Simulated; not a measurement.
# Geometry relaxation, with input and output: Al$_{17}$P$_{16}$ (part 3 of 3)

Continued. System: Al$_{17}$P$_{16}$ (defect cell, 33 atoms in the cell). Method: DFT PBEsol, scalar-relativistic, plane waves, PAW, spin-polarised; cutoff 420 eV, 2×2×2 k-mesh, Gaussian smearing of 0.02 eV, collinear spins. The structure derives from a Materials Project entry. It belongs to a series of runs on one base structure; here: Al interstitial, charge +0, atoms relaxed.

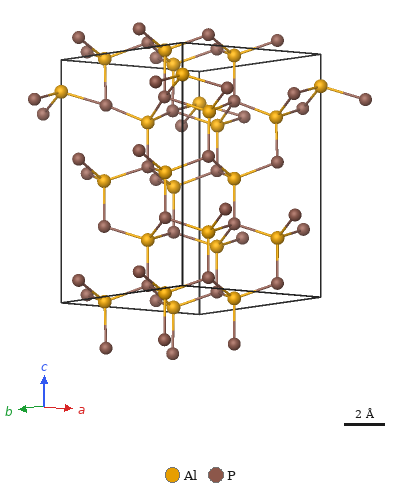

*The geometry at step 7 of the log (ball-and-stick view of the cell of the calculation, seen at an oblique angle; bonded neighbours outside the cell are drawn too).*

### Trajectory as extended XYZ, continued
```
33
Lattice="3.8617 6.6886 0.0000 3.8617 -6.6886 0.0000 0.0000 0.0000 -12.6793" Properties=species:S:1:pos:R:3:forces:R:3 step=3 energy=-20771.34543
Al    1.9143   -1.1021   -6.3417   -0.0618   0.0337   0.0112
Al    1.9473   -1.1235  -12.7055    0.0118  -0.0063   0.0767
Al    3.8625   -4.4779   -6.3421   -0.0004  -0.0692   0.0135
Al    3.8618   -4.4349  -12.7088    0.0001   0.0129   0.0838
Al    3.8625    2.2323   -6.2392    0.0007   0.0027   0.0377
Al    3.8619    2.2306  -12.8084   -0.0005  -0.0020  -0.0672
Al    5.8103   -1.1024   -6.3416    0.0619   0.0343   0.0101
Al    5.7783   -1.1224  -12.7038   -0.0119  -0.0065   0.0734
Al    3.8627   -2.2263   -3.2141   -0.0009  -0.0031   0.0311
Al    3.8625   -2.2275   -9.3213   -0.0037  -0.0125  -0.1896
Al    1.9168    1.1082   -3.1520   -0.0029   0.0003   0.0188
Al    2.0684    1.1881   -9.4463   -0.1370  -0.0634   0.1049
Al    5.8079    1.1082   -3.1521    0.0027   0.0011   0.0186
Al    5.6533    1.1867   -9.4465    0.1512  -0.0636   0.0996
Al    3.8623    4.4783   -3.1523    0.0007   0.0006   0.0186
Al    3.8596    4.3024   -9.4471    0.0068   0.1766   0.0926
P     1.9184   -1.1051   -3.9727    0.0264  -0.0139   0.0033
P     2.0259   -1.1779  -10.3312    0.0334  -0.0029   0.2075
P     3.8623   -4.4715   -3.9722    0.0004   0.0290   0.0022
P     3.8593   -4.3422  -10.3350    0.0038   0.0496   0.2276
P     3.8625    2.2319   -3.8786   -0.0006  -0.0020  -0.0726
P     3.8609    2.2280  -10.4437    0.0003   0.0020   0.0273
P     5.8066   -1.1050   -3.9729   -0.0265  -0.0143   0.0038
P     5.6981   -1.1748  -10.3291   -0.0281  -0.0044   0.1976
P     3.8633   -2.2246   -0.8484   -0.0001  -0.0004  -0.1017
P     3.8623   -2.2278   -7.0196   -0.0002  -0.0006   0.0498
P     1.9117    1.1053   -0.7780    0.0024   0.0001  -0.0377
P     1.9625    1.1344   -7.1095   -0.0323  -0.0191   0.0002
P     5.8123    1.1057   -0.7782   -0.0027  -0.0002  -0.0373
P     5.7627    1.1341   -7.1097    0.0311  -0.0186   0.0000
P     3.8622    4.4818   -0.7787   -0.0004  -0.0021  -0.0359
P     3.8623    4.4274   -7.1101   -0.0002   0.0326   0.0003
Al    0.0028    0.0085  -10.2308   -0.0236  -0.0703  -0.8681
33
Lattice="3.8617 6.6886 0.0000 3.8617 -6.6886 0.0000 0.0000 0.0000 -12.6793" Properties=species:S:1:pos:R:3:forces:R:3 step=5 energy=-20772.04974
Al    1.9085   -1.0990   -6.3321   -0.0016  -0.0004   0.0495
Al    1.9396   -1.1187  -12.6804   -0.0932   0.0564   0.0075
Al    3.8625   -4.4841   -6.3323   -0.0004  -0.0013   0.0511
Al    3.8619   -4.4438  -12.6812    0.0008  -0.1114   0.0096
Al    3.8626    2.2324   -6.2318    0.0001   0.0001  -0.0901
Al    3.8619    2.2303  -12.8145   -0.0004  -0.0010   0.0366
Al    5.8162   -1.0991   -6.3321    0.0014  -0.0001   0.0487
Al    5.7862   -1.1176  -12.6799    0.0926   0.0551   0.0064
Al    3.8627   -2.2265   -3.2106   -0.0008  -0.0025   0.0366
Al    3.8622   -2.2283   -9.2866   -0.0004  -0.0016   0.0414
Al    1.9172    1.1088   -3.1439    0.0074   0.0053   0.0183
Al    2.0530    1.1824   -9.4410   -0.2276  -0.1174  -0.1030
Al    5.8075    1.1089   -3.1441   -0.0075   0.0058   0.0184
Al    5.6691    1.1820   -9.4414    0.2251  -0.1099  -0.0997
Al    3.8624    4.4775   -3.1445    0.0004  -0.0102   0.0189
Al    3.8607    4.3177   -9.4418    0.0052   0.2343  -0.0922
P     1.9182   -1.1048   -3.9666    0.0025  -0.0017   0.0426
P     2.0369   -1.1809  -10.2931   -0.2429   0.1586   0.4140
P     3.8624   -4.4718   -3.9664   -0.0001   0.0028   0.0410
P     3.8602   -4.3320  -10.2940    0.0052  -0.3234   0.4233
P     3.8624    2.2317   -3.8817   -0.0004  -0.0013  -0.0652
P     3.8610    2.2280  -10.4290    0.0009   0.0024   0.0504
P     5.8068   -1.1046   -3.9668   -0.0026  -0.0016   0.0434
P     5.6871   -1.1789  -10.2925    0.2304   0.1453   0.4095
P     3.8632   -2.2250   -0.8415   -0.0007  -0.0023   0.1595
P     3.8623   -2.2277   -6.9915    0.0000  -0.0001   0.0867
P     1.9105    1.1051   -0.7729    0.0447   0.0262  -0.0345
P     1.9592    1.1327   -7.1069   -0.0349  -0.0205   0.0337
P     5.8135    1.1056   -0.7732   -0.0451   0.0267  -0.0349
P     5.7659    1.1325   -7.1072    0.0333  -0.0198   0.0345
P     3.8624    4.4826   -0.7738    0.0002  -0.0537  -0.0357
P     3.8623    4.4307   -7.1077   -0.0002   0.0348   0.0361
Al    0.0001    0.0001  -10.6184    0.0089   0.0265  -1.5624
33
Lattice="3.8617 6.6886 0.0000 3.8617 -6.6886 0.0000 0.0000 0.0000 -12.6793" Properties=species:S:1:pos:R:3:forces:R:3 step=7 energy=-20772.60441
Al    1.9138   -1.1029   -6.3048   -0.0037  -0.0005  -0.0019
Al    1.9412   -1.1205  -12.6898   -0.0067   0.0053   0.0201
Al    3.8621   -4.4780   -6.3057    0.0004  -0.0034  -0.0008
Al    3.8616   -4.4428  -12.6906    0.0012  -0.0107   0.0231
Al    3.8623    2.2309   -6.2844   -0.0013   0.0003  -0.0761
Al    3.8617    2.2291  -12.7123   -0.0006   0.0006  -0.0044
Al    5.8106   -1.1027   -6.3054    0.0031  -0.0014  -0.0018
Al    5.7840   -1.1194  -12.6899    0.0064   0.0038   0.0195
Al    3.8625   -2.2273   -3.1802   -0.0010   0.0001   0.0158
Al    3.8625   -2.2275   -9.3136   -0.0008  -0.0015  -0.0571
Al    1.9312    1.1167   -3.1413    0.0190   0.0095  -0.0192
Al    1.9939    1.1514   -9.4413   -0.1127  -0.0615  -0.0196
Al    5.7932    1.1168   -3.1423   -0.0189   0.0104  -0.0189
Al    5.7292    1.1516   -9.4421    0.1141  -0.0602  -0.0186
Al    3.8622    4.4602   -3.1418    0.0008  -0.0210  -0.0207
Al    3.8618    4.3864   -9.4413    0.0018   0.1312  -0.0169
P     1.9215   -1.1073   -3.9391    0.0004   0.0004   0.0560
P     1.9973   -1.1532  -10.2640   -0.1093   0.0653   0.1342
P     3.8624   -4.4681   -3.9399   -0.0011  -0.0013   0.0581
P     3.8617   -4.3800  -10.2643   -0.0003  -0.1310   0.1365
P     3.8620    2.2310   -3.9267    0.0005  -0.0017  -0.0053
P     3.8613    2.2300  -10.3320    0.0013  -0.0021   0.0034
P     5.8032   -1.1074   -3.9397   -0.0006   0.0015   0.0578
P     5.7272   -1.1526  -10.2643    0.1070   0.0644   0.1351
P     3.8628   -2.2261   -0.8063    0.0002  -0.0016   0.0135
P     3.8621   -2.2281   -7.0012    0.0006   0.0016   0.0261
P     1.9312    1.1164   -0.7688    0.0126   0.0077   0.0022
P     1.9386    1.1203   -7.0979   -0.0047  -0.0016   0.0171
P     5.7922    1.1171   -0.7699   -0.0119   0.0068   0.0054
P     5.7856    1.1204   -7.0987    0.0052  -0.0022   0.0192
P     3.8623    4.4568   -0.7697   -0.0004  -0.0106   0.0039
P     3.8623    4.4522   -7.0977   -0.0003   0.0055   0.0150
Al    0.0009    0.0026  -11.0142   -0.0004  -0.0020  -0.5008
33
Lattice="3.8617 6.6886 0.0000 3.8617 -6.6886 0.0000 0.0000 0.0000 -12.6793" Properties=species:S:1:pos:R:3:forces:R:3 step=9 energy=-20772.66784
Al    1.9239   -1.1092   -6.2937   -0.0146   0.0085  -0.0032
Al    1.9590   -1.1296  -12.6961   -0.0066   0.0038  -0.0114
Al    3.8614   -4.4666   -6.2923    0.0053  -0.0139  -0.0056
Al    3.8614   -4.4252  -12.6953    0.0022  -0.0081  -0.0130
Al    3.8628    2.2305   -6.3138   -0.0051   0.0029   0.0158
Al    3.8626    2.2303  -12.6684   -0.0025   0.0011  -0.0083
Al    5.8005   -1.1082   -6.2922    0.0144   0.0023  -0.0059
Al    5.7651   -1.1289  -12.6954    0.0077   0.0020  -0.0128
Al    3.8616   -2.2278   -3.1869    0.0012  -0.0010   0.0109
Al    3.8620   -2.2278   -9.3657    0.0032  -0.0021   0.0238
Al    1.9408    1.1211   -3.1343    0.0125   0.0089  -0.0209
Al    1.9704    1.1383   -9.4315   -0.0121  -0.0051   0.0085
Al    5.7833    1.1218   -3.1366   -0.0124   0.0073  -0.0141
Al    5.7539    1.1388   -9.4330    0.0114  -0.0065   0.0093
Al    3.8626    4.4494   -3.1343   -0.0013  -0.0146  -0.0220
Al    3.8626    4.4156   -9.4316   -0.0015   0.0122   0.0082
P     1.9200   -1.1070   -3.9225    0.0108  -0.0063   0.0116
P     1.9691   -1.1352  -10.2567   -0.0044   0.0025  -0.0115
P     3.8626   -4.4702   -3.9213   -0.0031   0.0107   0.0084
P     3.8625   -4.4141  -10.2564   -0.0017  -0.0039  -0.0118
P     3.8615    2.2311   -3.9450    0.0029  -0.0021   0.0027
P     3.8617    2.2311  -10.2874    0.0020  -0.0002  -0.0201
P     5.8041   -1.1076   -3.9213   -0.0106  -0.0027   0.0084
P     5.7557   -1.1353  -10.2565    0.0019   0.0030  -0.0116
P     3.8623   -2.2279   -0.8150   -0.0016   0.0008   0.0115
P     3.8628   -2.2284   -7.0322   -0.0031   0.0016   0.0112
P     1.9382    1.1207   -0.7570   -0.0001  -0.0023   0.0226
P     1.9282    1.1149   -7.0850    0.0084   0.0017   0.0046
P     5.7857    1.1205   -0.7588    0.0006  -0.0006   0.0253
P     5.7961    1.1144   -7.0865   -0.0084   0.0050   0.0097
P     3.8618    4.4514   -0.7572    0.0017   0.0031   0.0241
P     3.8617    4.4638   -7.0851    0.0028  -0.0084   0.0050
Al    0.0008    0.0015  -11.1762    0.0000   0.0001  -0.0494
33
Lattice="3.8617 6.6886 0.0000 3.8617 -6.6886 0.0000 0.0000 0.0000 -12.6793" Properties=species:S:1:pos:R:3:forces:R:3 step=11 energy=-20772.66858
Al    1.9220   -1.1080   -6.2920   -0.0013   0.0009   0.0011
Al    1.9594   -1.1296  -12.6976    0.0066  -0.0037  -0.0085
Al    3.8620   -4.4685   -6.2922    0.0016  -0.0008   0.0021
Al    3.8620   -4.4254  -12.6977    0.0004   0.0077  -0.0086
Al    3.8623    2.2309   -6.3113   -0.0016   0.0008   0.0006
Al    3.8622    2.2310  -12.6663    0.0000   0.0000  -0.0057
Al    5.8023   -1.1079   -6.2922    0.0014  -0.0009   0.0021
Al    5.7649   -1.1294  -12.6977   -0.0066  -0.0042  -0.0086
Al    3.8622   -2.2282   -3.1847   -0.0008   0.0003   0.0007
Al    3.8621   -2.2282   -9.3623    0.0001  -0.0002   0.0001
Al    1.9415    1.1222   -3.1356   -0.0004  -0.0009  -0.0003
Al    1.9683    1.1376   -9.4329   -0.0019  -0.0012   0.0091
Al    5.7827    1.1221   -3.1360    0.0003   0.0001   0.0007
Al    5.7561    1.1374   -9.4331    0.0018  -0.0010   0.0076
Al    3.8621    4.4487   -3.1357    0.0008   0.0005   0.0000
Al    3.8621    4.4179   -9.4330    0.0001   0.0022   0.0092
P     1.9211   -1.1075   -3.9199    0.0010  -0.0005   0.0001
P     1.9686   -1.1349  -10.2584   -0.0027   0.0012  -0.0028
P     3.8622   -4.4694   -3.9201   -0.0004   0.0008   0.0000
P     3.8622   -4.4146  -10.2586   -0.0006  -0.0029  -0.0016
P     3.8621    2.2310   -3.9440    0.0006  -0.0003   0.0015
P     3.8622    2.2310  -10.2867    0.0001  -0.0002  -0.0015
P     5.8031   -1.1076   -3.9201   -0.0010   0.0000   0.0001
P     5.7555   -1.1350  -10.2586    0.0030   0.0021  -0.0016
P     3.8621   -2.2282   -0.8144    0.0003   0.0000   0.0075
P     3.8622   -2.2282   -7.0284   -0.0004   0.0002   0.0017
P     1.9391    1.1207   -0.7561    0.0017   0.0010   0.0006
P     1.9293    1.1150   -7.0847    0.0012   0.0005  -0.0041
P     5.7851    1.1207   -0.7564   -0.0019   0.0011   0.0015
P     5.7951    1.1149   -7.0850   -0.0013   0.0008  -0.0025
P     3.8621    4.4516   -0.7561    0.0000  -0.0022   0.0005
P     3.8621    4.4629   -7.0847    0.0002  -0.0013  -0.0040
Al    0.0004    0.0013  -11.1889    0.0000   0.0001   0.0029
```

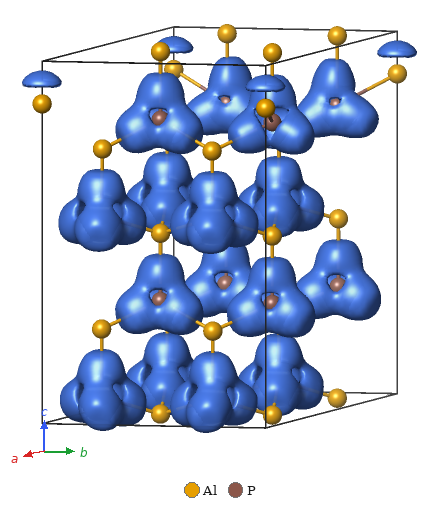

*Isosurface of the ELF at 0.75 (blue), seen at an oblique angle. Core shells and regions of very low density are left out. Sticks mark near contacts. The outline is the calculation cell.*

Along the contacts the grid gives the following. Al–P (2.33 Å): the ELF peaks at about 0.95 between the atoms, which marks a covalent bond. In a PAW calculation such maps are meaningful between the atoms, not at the nuclei.

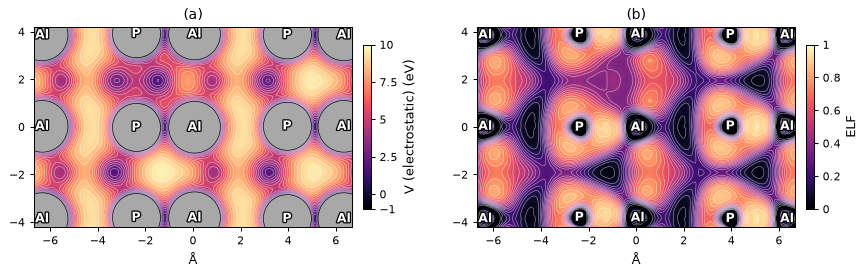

*(a) electrostatic potential (local pseudopotential plus Hartree) felt by an electron; (b) electron localisation function on the (11̄0) plane of the calculation cell. Grey discs, where drawn, cover atomic cores.*

The section cuts through Al and P sites. Al–P (2.44 Å): the ELF peaks at about 0.95 between the atoms, which marks a covalent bond. Outside the cores the potential energy rises away from the atoms and is highest about 2.2 Å from the nearest atoms; outside the discs it spans about 10 eV, and its zero is arbitrary.

The run was set up as follows.

### The input
```yaml
crystal:
  lattice:
    - [3.8616872883, 6.6886385864, 0.0]
    - [3.8616872884, -6.6886385864, 0.0]
    - [0.0, 0.0, -12.6792607023]
  atoms:
    - { symbol: Al, position: [0.1666666667, 0.3333333333, 0.4999565596] }
    - { symbol: Al, position: [0.1666666667, 0.3333333333, 0.9999565596] }
    - { symbol: Al, position: [0.1666666667, 0.8333333333, 0.4999565596] }
    - { symbol: Al, position: [0.1666666667, 0.8333333333, 0.9999565596] }
    - { symbol: Al, position: [0.6666666667, 0.3333333333, 0.4999565596] }
    - { symbol: Al, position: [0.6666666667, 0.3333333333, 0.9999565596] }
    - { symbol: Al, position: [0.6666666667, 0.8333333333, 0.4999565596] }
    - { symbol: Al, position: [0.6666666667, 0.8333333333, 0.9999565596] }
    - { symbol: Al, position: [0.3333333333, 0.6666666667, 0.2499565596] }
    - { symbol: Al, position: [0.3333333333, 0.6666666667, 0.7499565596] }
    - { symbol: Al, position: [0.3333333333, 0.1666666667, 0.2499565596] }
    - { symbol: Al, position: [0.3333333333, 0.1666666667, 0.7499565596] }
    - { symbol: Al, position: [0.8333333333, 0.6666666667, 0.2499565596] }
    - { symbol: Al, position: [0.8333333333, 0.6666666667, 0.7499565596] }
    - { symbol: Al, position: [0.8333333333, 0.1666666667, 0.2499565596] }
    - { symbol: Al, position: [0.8333333333, 0.1666666667, 0.7499565596] }
    - { symbol: P, position: [0.1666666667, 0.3333333333, 0.3125434404] }
    - { symbol: P, position: [0.1666666667, 0.3333333333, 0.8125434404] }
    - { symbol: P, position: [0.1666666667, 0.8333333333, 0.3125434404] }
    - { symbol: P, position: [0.1666666667, 0.8333333333, 0.8125434404] }
    - { symbol: P, position: [0.6666666667, 0.3333333333, 0.3125434404] }
    - { symbol: P, position: [0.6666666667, 0.3333333333, 0.8125434404] }
    - { symbol: P, position: [0.6666666667, 0.8333333333, 0.3125434404] }
    - { symbol: P, position: [0.6666666667, 0.8333333333, 0.8125434404] }
    - { symbol: P, position: [0.3333333333, 0.6666666667, 0.0625434404] }
    - { symbol: P, position: [0.3333333333, 0.6666666667, 0.5625434404] }
    - { symbol: P, position: [0.3333333333, 0.1666666667, 0.0625434404] }
    - { symbol: P, position: [0.3333333333, 0.1666666667, 0.5625434404] }
    - { symbol: P, position: [0.8333333333, 0.6666666667, 0.0625434404] }
    - { symbol: P, position: [0.8333333333, 0.6666666667, 0.5625434404] }
    - { symbol: P, position: [0.8333333333, 0.1666666667, 0.0625434404] }
    - { symbol: P, position: [0.8333333333, 0.1666666667, 0.5625434404] }
    - { symbol: Al, position: [0.0053310083, -0.001554767, 0.7866330966], spin: 1.0 }
basis:
  ecutwfc: 420
  xc_grid: 2
kpoints:
  mp_grid: { grid: [2, 2, 2], shift: [0.0, 0.0, 0.0] }
hamiltonian:
  xc: pbesol
scf:
  occupations: { method: gaussian, width: 0.02 }
output:
  forces: true
  stress: false
  eigenvalues: true
  populations: true
  write_density: true
  write_potential: true
  elf: true
  volumetric_format: npy
magnetization:
  spin_polarized: true
relax:
  adjacent_minimum: "off"
  f_tol: 0.02
  max_steps: 60
```

Run as:
```bash
dft run input.yaml --threads 4 --pin off --max-ram 10240MiB --backend cpu --events-out ev --progress --plain --runs-dir out
```

### Results in brief

- outcome: converged
- electrons treated: 131
- free energy: −20772.6686 eV
- Fermi energy: 6.938 eV
- gap on the k-point mesh: none (metallic)
- net moment of the cell: 0.00 μB
- integrated absolute moment: 0.00 μB
- final volume: 655.00 Å³
- largest force (length of the vector) at the end: 0.012 eV/Å
- hardware: 4 threads of Intel Xeon @ 2.90GHz (Ice Lake), 192 GiB of memory available, shared host
- wall time: 11 min (CPU time 40 min)
- peak memory: 2.3 GiB

### Remarks

The electronic state found may not be the lowest one. Notes on the run: the magnetisation did not meet its threshold; starting moments were lost or changed.
